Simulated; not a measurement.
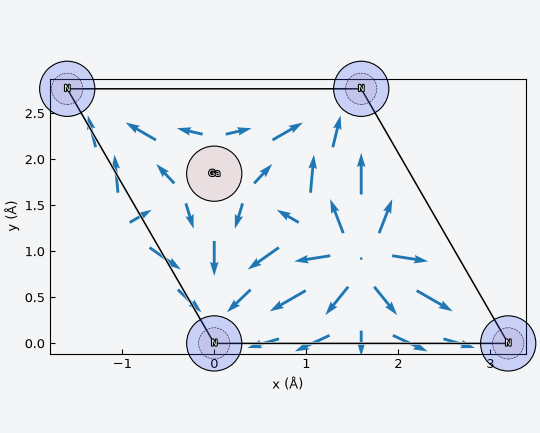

Cu on a GaN(111) slab cut from the F-43m phase, its upper half relaxed before the scan (16 atoms of substrate and one adsorbate in a 2 × 2 cell). 
- Cu is moved over the surface cell at a fixed height above a rigid substrate; the origin of the map has the adsorbate above N9; the height is held at 2.80 Å.
- Places are given modulo a cell vector. The map is drawn in real space over the plane of the surface.
- Grid: 6 × 6 points; 10 points were computed and 26 follow by symmetry.
- Places are given in fractions of the 1 × 1 surface cell.
- At a fixed height the lowest place need not be the adsorption site.
- Theory: DFT PBE+D3(BJ), scalar-relativistic, plane waves, PAW. Settings: cutoff 420 eV, k-mesh 6×6×1, gaussian smearing 0.05 eV, spin-polarised.

The picture shows arrows along the force (downhill), their lengths compressed, labelled circles for the atoms of the top layer and small ones for the second layer, the outline of one cell of the plane.

Q: The arrows alone are given. Where is the energy lowest?

A: The arrows converge at the top site over a surface N atom, (0/6, 0/6) of the cell vectors (read from the interpolated surface).

The energy map of the same scan:

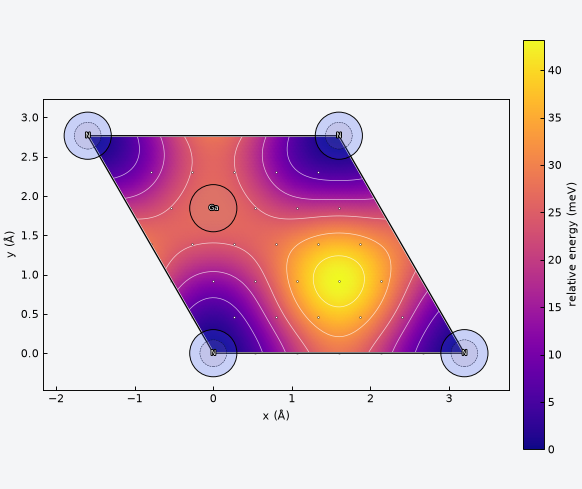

Energies are in meV, from the lowest grid point; between grid points the surface is interpolated.

PAW datasets: the set soft_1.

Cost: the run behind this (17 atoms in its input) took 22 min (wall time) on 4 threads of Arm Neoverse V1. Launch command: `dft run input.yaml --threads 4 --pin off --max-ram 12288MiB --backend cpu --events-out ev --progress --plain --runs-dir out`. The host was shared, so the time is rough. The program was a development build.
